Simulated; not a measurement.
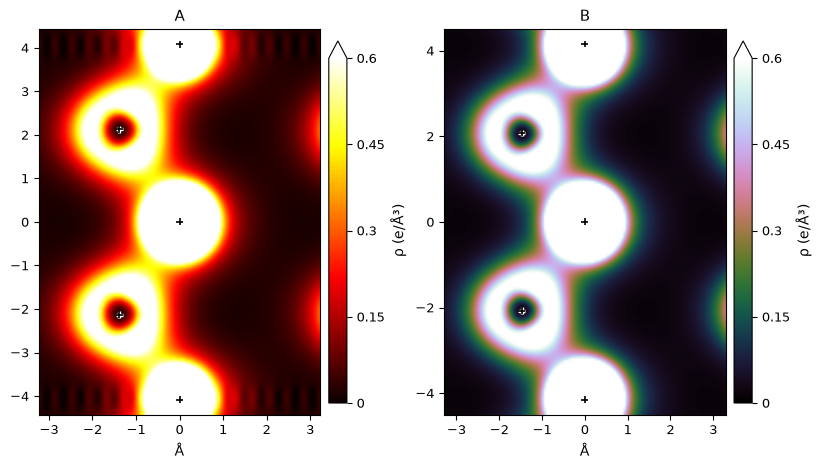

The valence charge density (pseudo) of 2 systems, each on a plane through atoms (crosses mark nuclei in the plane).

The calculation used DFT PBEsol, scalar-relativistic, plane waves, PAW.

System 1: InP, the (110) plane of the conventional cell. Space group F-43m; a cell that goes back to a database of computed crystals (as listed there, or changed since), not necessarily the ambient phase.

```xyz
8
Lattice="5.8785 0.0000 0.0000 0.0000 5.8785 0.0000 0.0000 0.0000 5.8785" Properties=species:S:1:pos:R:3 pbc="T T T"
In    0.0000    0.0000    0.0000
In    2.9393    2.9393    0.0000
In    2.9393    0.0000    2.9393
In    0.0000    2.9393    2.9393
P     1.4696    4.4089    4.4089
P     4.4089    1.4696    4.4089
P     4.4089    4.4089    1.4696
P     1.4696    1.4696    1.4696
```

System 2: In₃GaP₄, the (101) plane of the conventional cell. Space group P-43m; a cell that goes back to a database of computed crystals (as listed there, or changed since), not necessarily the ambient phase.

```xyz
8
Lattice="5.7693 0.0000 0.0000 0.0000 5.7693 0.0000 0.0000 0.0000 5.7693" Properties=species:S:1:pos:R:3 pbc="T T T"
In    2.8846    0.0000    0.0000
In    0.0000    2.8846    0.0000
In    0.0000    0.0000    2.8846
Ga    2.8846    2.8846    2.8846
P     4.2638    4.2638    4.2638
P     1.5055    1.5055    4.2638
P     1.5055    4.2638    1.5055
P     4.2638    1.5055    1.5055
```

Question: Which map belongs to which system?

Answer: Panel A is system 2, In₃GaP₄: the plane holds In, Ga and P. Ga–P (2.39 Å): ρ at the midpoint is about 0.51 e/Å³. Panel B is system 1, InP: the plane holds In and P. In–P (2.55 Å): ρ at the midpoint is about 0.45 e/Å³.

Time and hardware: of two timed runs behind this (PBEsol cell relaxation; inputs of 8 atoms), the shorter needed 40 s of wall time and the longer 87 s, on one thread of Arm Neoverse V1. Launch command: `dft run input.yaml --threads 1 --pin off --max-ram 2560MiB --backend cpu --events-out ev --progress --plain --runs-dir out`. The hosts were shared with other jobs. The program was a development build.
